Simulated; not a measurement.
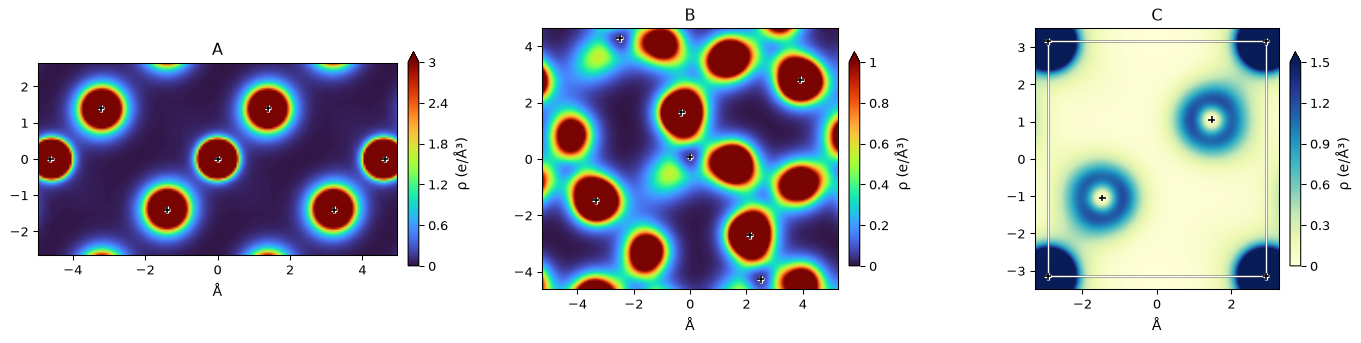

The valence electron density of 3 systems, each on a plane through atoms (crosses mark nuclei in the plane).

All numbers below come from an electronic-structure code, DFT, PBE, plane-wave PAW, default files, scalar-relativistic.

System 1: SiO$_{2}$, the (111) plane of the conventional cell. Space group P2₁2₁2₁; a cell that goes back to a database of computed crystals (as listed there, or changed since), not necessarily the ambient phase; computed pressure about 5 GPa in this cell.

```cif
data_structure
_symmetry_space_group_name_H-M 'P 1'
_symmetry_Int_Tables_number 1
_cell_length_a 6.8759
_cell_length_b 7.0117
_cell_length_c 7.0126
_cell_angle_alpha 90.000
_cell_angle_beta 90.000
_cell_angle_gamma 90.000
_cell_volume 338.09
loop_
_atom_site_label
_atom_site_type_symbol
_atom_site_fract_x
_atom_site_fract_y
_atom_site_fract_z
_atom_site_occupancy
Si1 Si 0.75069 0.74359 0.69514 1
Si2 Si 0.00766 0.55508 0.99558 1
Si3 Si 0.49234 0.44492 0.49558 1
Si4 Si 0.25069 0.75641 0.30486 1
Si5 Si 0.74931 0.25641 0.19514 1
Si6 Si 0.99234 0.05508 0.50442 1
Si7 Si 0.24931 0.24359 0.80486 1
Si8 Si 0.50766 0.94492 0.00442 1
O1 O 0.05868 0.18004 0.68630 1
O2 O 0.94132 0.68004 0.81370 1
O3 O 0.57535 0.80375 0.83568 1
O4 O 0.68967 0.07914 0.06047 1
O5 O 0.07535 0.69625 0.16432 1
O6 O 0.18967 0.42086 0.93953 1
O7 O 0.17688 0.93034 0.43622 1
O8 O 0.67688 0.56966 0.56378 1
O9 O 0.44132 0.81996 0.18630 1
O10 O 0.92465 0.19625 0.33568 1
O11 O 0.31033 0.57914 0.43953 1
O12 O 0.55868 0.31996 0.31370 1
O13 O 0.32312 0.06966 0.93622 1
O14 O 0.81033 0.92086 0.56047 1
O15 O 0.82312 0.43034 0.06378 1
O16 O 0.42465 0.30375 0.66432 1
```

System 2: MgF$_{2}$, the (001) plane of the conventional cell. Space group P4₂/mnm; a cell that goes back to a database of computed crystals (as listed there, or changed since), not necessarily the ambient phase; computed pressure about 5 GPa in this cell.

```cif
data_structure
_symmetry_space_group_name_H-M 'P 1'
_symmetry_Int_Tables_number 1
_cell_length_a 4.6152
_cell_length_b 4.6152
_cell_length_c 3.0478
_cell_angle_alpha 90.000
_cell_angle_beta 90.000
_cell_angle_gamma 90.000
_cell_volume 64.92
loop_
_atom_site_label
_atom_site_type_symbol
_atom_site_fract_x
_atom_site_fract_y
_atom_site_fract_z
_atom_site_occupancy
Mg1 Mg 0.50000 0.50000 0.50000 1
Mg2 Mg 0.00000 0.00000 0.00000 1
F1 F 0.69708 0.69708 0.00000 1
F2 F 0.80292 0.19708 0.50000 1
F3 F 0.30292 0.30292 0.00000 1
F4 F 0.19708 0.80292 0.50000 1
```

System 3: SnS$_{2}$, the (110) plane of the conventional cell. Space group P-3m1; computed pressure about 4 GPa in this cell.

**Which map belongs to which system?**

Panel A is system 2, MgF$_{2}$: the plane holds Mg and F. Mg–F (1.98 Å): ρ at the midpoint is about 0.36 e/Å³. Panel B is system 1, SiO$_{2}$: the plane holds Si and O. Si–O (1.61 Å): the density is about 1.3 e/Å³ at the midpoint. Panel C is system 3, SnS$_{2}$: the plane holds Sn and S. Sn–S (2.56 Å): ρ at the midpoint is about 0.45 e/Å³.

Cost: 3 timed runs behind this (inputs of 3 to 24 atoms) needed 6.9 to 41 s of wall time each, on 1 to 4 threads of Arm Neoverse V1 or Arm Neoverse V2. Launch command of the longest: `dft run input.yaml --threads 4 --pin off --max-ram 8192MiB --backend cpu --events-out ev --progress --plain --runs-dir out`. The hosts were shared, and the program was a development build.
